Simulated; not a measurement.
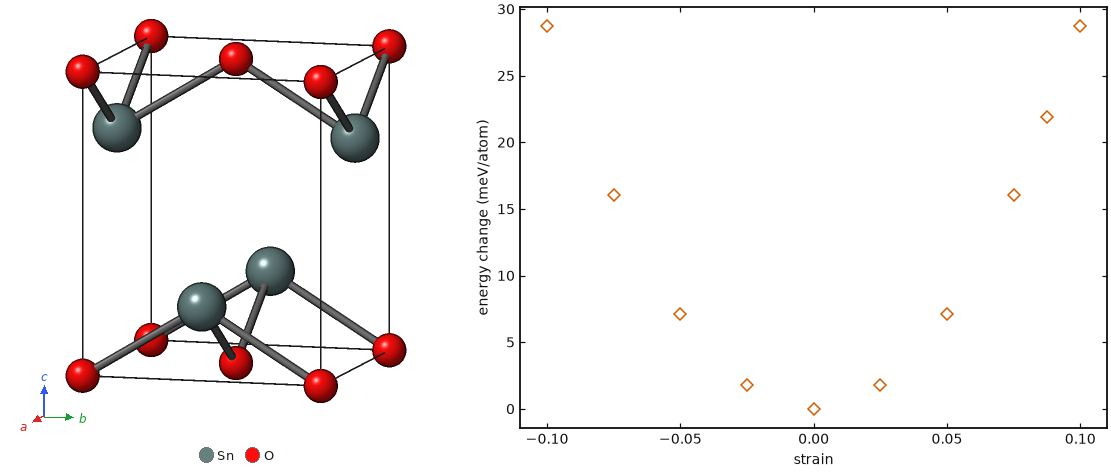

The figure shows the energy change against strain for SnO, space group P4/nmm (No. 129). The cell is drawn beside the plot.

Cell as given: a = 3.837 Å, b = 3.837 Å, c = 4.762 Å, α = 90.00°, β = 90.00°, γ = 90.00°; 4 atoms.

Calculation: homogeneous strain of a crystal along one Voigt pattern with engineering shear, fractional coordinates fixed, by plane-wave density functional theory with PAW datasets, free energies less that of the undisturbed cell; scalar-relativistic. Level: PBE with D3(BJ), no spin polarisation.

wave cutoff 420 eV; k mesh 12×12×10; occupations Gaussian; smearing width 0.15 eV; k shift (0, 0, 0) (mesh steps); start relaxed; strain pattern (0, 0, 0, 1, 0, 0) (xx yy zz yz xz xy with engineering shear).

The points at strain −0.075, −0.025, 0.05 and 0.1 follow from computed ones by symmetry.

The numbers behind the figure:

```csv
strain,energy change (meV/atom)
-0.1000,28.69
-0.0750,16.02
-0.0500,7.09
-0.0250,1.77
0.0000,0.00
0.0250,1.77
0.0500,7.09
0.0750,16.02
0.0875,21.88
0.1000,28.69
```

Cost: 6 of the runs behind this (PBE+D3(BJ) single point; inputs of 4 atoms) took 10 to 32 s of wall time each (median 31 s), on 1 to 2 threads of Arm Neoverse V1 or Arm Neoverse V2. The hosts were shared, so the times are rough. The program was a development build.
